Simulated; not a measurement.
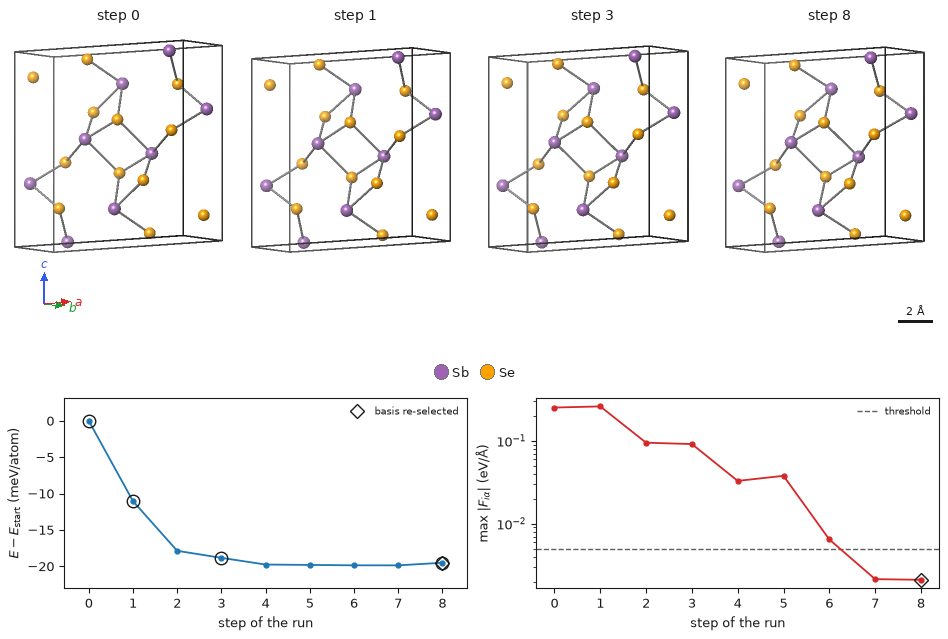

Frames of a relaxation of a crystal of Sb$_{2}$Se$_{3}$ (built on the database structure type), marked on the history of the run. The picture is a ball-and-stick view of the cell of the calculation, seen from a free direction.

The calculation used DFT, PBE-D3(BJ), plane waves, PAW. (plane-wave cutoff 420 eV; k-point mesh 2 × 6 × 2; occupations fermi dirac; smearing width 0.02 eV; no spin polarisation; cell and atoms relaxed; force threshold 0.005 eV/Å)

Question: Describe the path.

Answer: Over 7 accepted moves (8 points after the start) the energy falls by 19.5 meV per atom. The largest force component goes from 0.25 to 0.0021 eV/Å. The pressure goes from −0.87 to 0.00 GPa. At 1 point the geometry stayed and the basis and grid were re-selected for the new cell (energy shift of 0.4 meV per atom at most each time). The largest moves relative to the cell, 0.16 Å, are those of Sb atoms. Largest moves by element: Sb 0.16 Å, Se 0.15 Å. Cell: a 12.362 → 11.698 Å (−5.4 %), b 4.002 → 3.989 Å (−0.3 %), c 11.714 → 11.338 Å (−3.2 %). Volume −8.7 %. Some distances before and after: Sb–Se 3.663 → 3.423 Å, Sb–Se 3.299 → 3.077 Å, Sb–Se 3.274 → 3.118 Å, Sb–Se 2.663 → 2.730 Å. Among the angles between lasting bonds that change: Se–Sb–Se 87.9° → 82.6°, Sb–Se–Sb 99.2° → 97.0°. The space group stays Pnma (No. 62). Energy changes below include the shifts from bases selected anew. From step 0 to 1: Se atoms move most (0.19 Å), volume −10.4 %, energy −11.0 meV per atom. From step 1 to 3: Se atoms move most (0.11 Å), volume +2.9 %, energy −7.8 meV per atom. From step 3 to 8: Sb atoms move most (0.08 Å), volume −1.0 %, energy −0.7 meV per atom.

```tsv
step	E − E(0), meV/atom	largest force component, eV/Å	pressure, GPa	volume, Å³/atom	note
0	0.00	0.2533	-0.87	28.972	
1	-11.04	0.2613	1.36	25.968	
2	-17.87	0.0953	-0.27	26.987	
3	-18.83	0.0917	-0.09	26.730	
4	-19.75	0.0329	0.00	26.455	
5	-19.81	0.0379	0.02	26.439	
6	-19.86	0.0065	-0.02	26.464	
7	-19.86	0.0021	0.00	26.454	
8	-19.51	0.0021	0.00	26.454	same geometry, new basis
```

The PBE-D3(BJ) relaxation behind this (20 atoms in its input) needed 55 s (wall time) on one NVIDIA H100 GPU, with 2 threads of AMD EPYC 7R13 (Zen 3). The host was shared with other jobs. The program was a development build.
